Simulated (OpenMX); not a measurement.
**Energy of MoPt along an even scaling of the cell**

System: MoPt (P-6m2, 2 atoms in the cell).
Method: Kohn-Sham DFT of a periodic cell, PBE, OpenMX 2013 PBE set, no spin polarisation (OpenMX 3.8.5).

The 7 runs differ only in the geometry, by an even scaling of the cell at fixed fractional positions. The structure derives from a Materials Project entry.

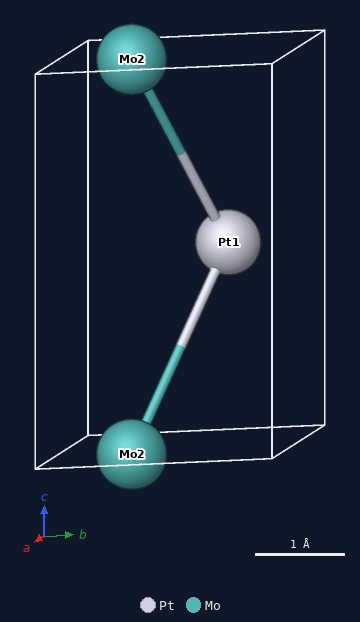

Figure 1. The structure of run 4 (ball-and-stick view of the cell of the calculation, seen slightly off an axis; atoms are numbered from 1 in the order of the input).

## Input of run 4
```
System.CurrrentDirectory             ./
System.Name                          MoPt
DATA.PATH                            ./DFT_DATA13
level.of.stdout                      1
level.of.fileout                     1
Species.Number                       2
<Definition.of.Atomic.Species
  Pt  Pt7.0-s3p2d2f1         Pt_PBE13
  Mo  Mo7.0-s3p2d2           Mo_PBE13
Definition.of.Atomic.Species>

Atoms.Number                         2
Atoms.SpeciesAndCoordinates.Unit     FRAC
<Atoms.SpeciesAndCoordinates
    1  Pt    0.3333333333    0.6666666667    0.5000000000   8.000  8.000
    2  Mo    0.6666666667    0.3333333333    0.0000000000   7.000  7.000
Atoms.SpeciesAndCoordinates>

Atoms.UnitVectors.Unit               Ang
<Atoms.UnitVectors
     2.8214747274    0.0000000000    0.0000000000
    -1.4107373637    2.4434687900    0.0000000000
     0.0000000000    0.0000000000    4.5270880000
Atoms.UnitVectors>

scf.XcType                           GGA-PBE
scf.SpinPolarization                 off
scf.ElectronicTemperature            580.226
scf.energycutoff                     400.0
scf.maxIter                          100
scf.EigenvalueSolver                 band
scf.Kgrid                            11 11 7
scf.Mixing.Type                      rmm-diisk
scf.Init.Mixing.Weight               0.05
scf.Min.Mixing.Weight                0.001
scf.Max.Mixing.Weight                0.3
scf.Mixing.History                   25
scf.Mixing.StartPulay                8
scf.criterion                        1.0e-8
scf.stress.tensor                    on
MD.Type                              nomd
```

Command:
```bash
openmx MoPt.dat -nt 1 > MoPt.std
```

Run 2 has the same physical settings and fractional positions; its lattice vectors (Å) are:
```
   2.783342    0.000000    0.000000
  -1.391671    2.410445    0.000000
   0.000000    0.000000    4.465904
```

## Results, with one run withheld

| run | volume per atom (Å³) | free energy per atom, from the lowest run given (meV) |
| --- | --- | --- |
| 1 | 14.669 | 63.46 |
| 2 | 14.981 | ? |
| 3 | 15.293 | 8.38 |
| 4 | 15.605 | 0.00 |
| 5 | 15.917 | 2.44 |
| 6 | 16.230 | 14.58 |
| 7 | 16.542 | 35.26 |

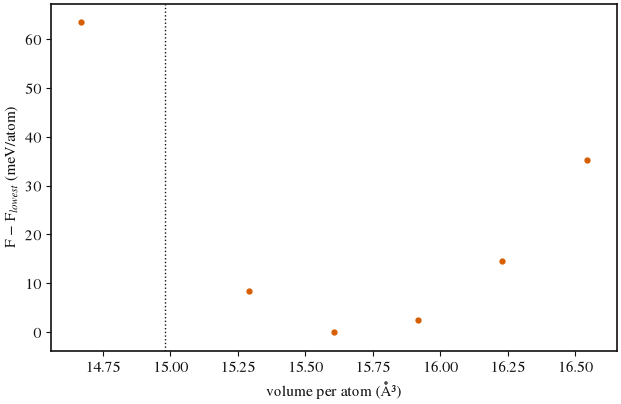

Figure 2. Free energy per atom of the runs given; the dotted line marks run 2.

What should run 2 give?

A cubic polynomial in V^(−2/3) (the Birch–Murnaghan form), fitted to the 6 runs given, misses them by at most 0.01 meV per atom. With x = V^(−2/3) − 0.15956 Å⁻², it reads F = −0.36698 − 65.442 x + 1.1738e+06 x² + 3.6763e+06 x³ (meV per atom). At run 2 it gives 29.03 meV per atom, and the run itself gives 29.00. The fit has its minimum at 15.686 Å³ per atom, where V d²F/dV² gives 271 GPa. Cell shape and fractional positions are held, so this is the stiffness under even scaling; the relaxed bulk modulus wasn't computed.

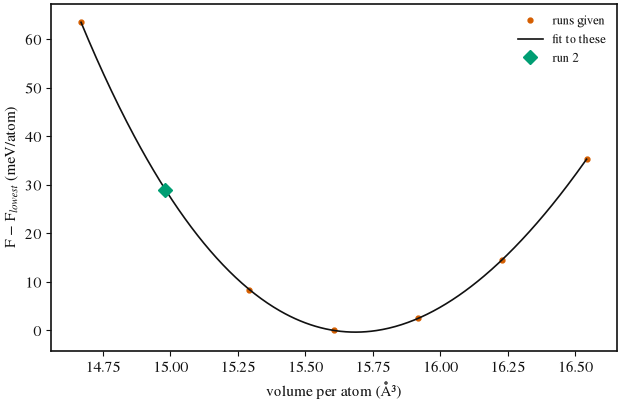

Figure 3. The fit and the withheld run.

## Some lines of the output (run 2)
```
[...]
  Cell_Volume =    202.194639599986 (Bohr^3)
        Total energy (Hartree) at MD = 1
   kloop=0
   kloop=1
   kloop=423
```

Notes: Spin–orbit coupling is left out, which matters for Pt. With a small basis of atomic orbitals these values can differ much from converged plane-wave results.

Timing: 7 timed runs behind this (PBE single point; inputs of 2 atoms) took 2.2 to 3 min of wall time each (median 2.7 min), on one thread of Arm Neoverse V1. The hosts were shared, so the times are rough.
